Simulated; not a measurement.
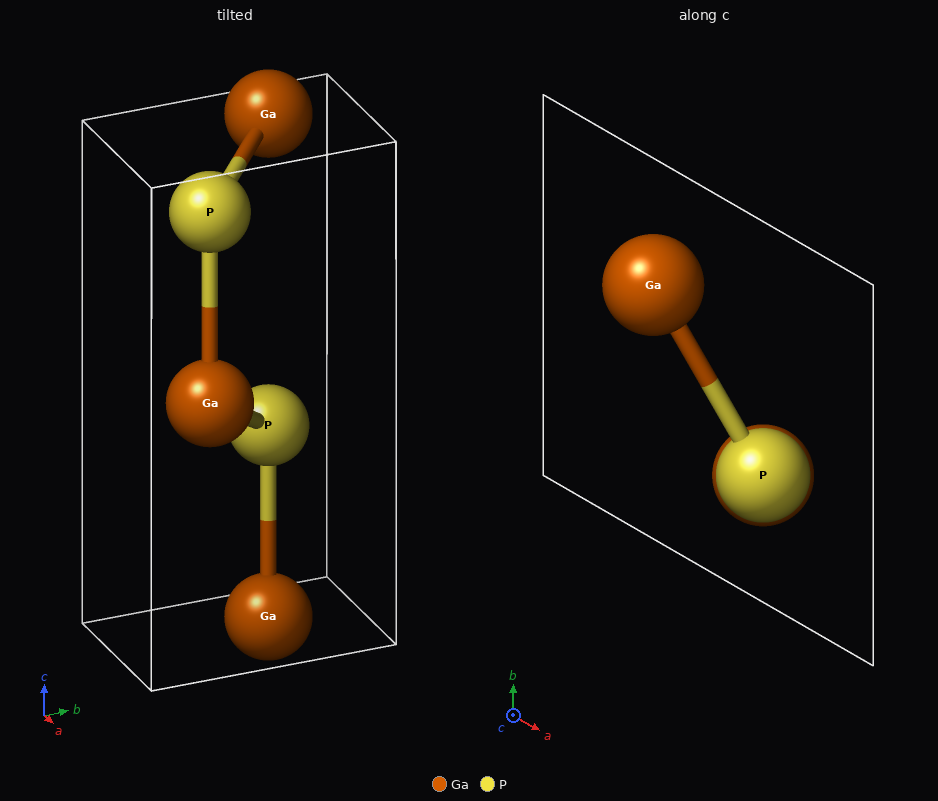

Structure drawing (ball-and-stick), viewed slightly off an axis and along the c axis. Lines trace the edges of the conventional unit cell.

Contacts drawn as bonds: Ga–P up to 2.98 Å (cut-off distances).

Q: Read off the composition.

A: GaP. The cell holds 2 Ga, 2 P, counting shared atoms by their share.

Q: State the lattice type.

A: Primitive hexagonal.

Q: State the space group and its number.

A: P6_3mc (No. 186), with Ga on 2b and P on 2b.

Q: Which textbook structure type do you recognise?

A: Wurtzite.

Q: What is the topology of the bonding, in broad terms?

A: The bonds build a three-dimensional framework.

Starting structure: a structure listed in the Materials Project. The cell was then strained or its atoms displaced on purpose. The program was used for an electronic-structure calculation on it.

At this level of theory the cell isn't at rest (stretched, at -5 GPa), so its distances can differ from those at equilibrium, the more so the softer the solid.

Timing: the HSE06 single point behind this (4 atoms in its input) took 57 s of wall time on 4 threads of Arm Neoverse V2, with a peak memory of 2.1 GiB. The host was shared, and the program was a development build.
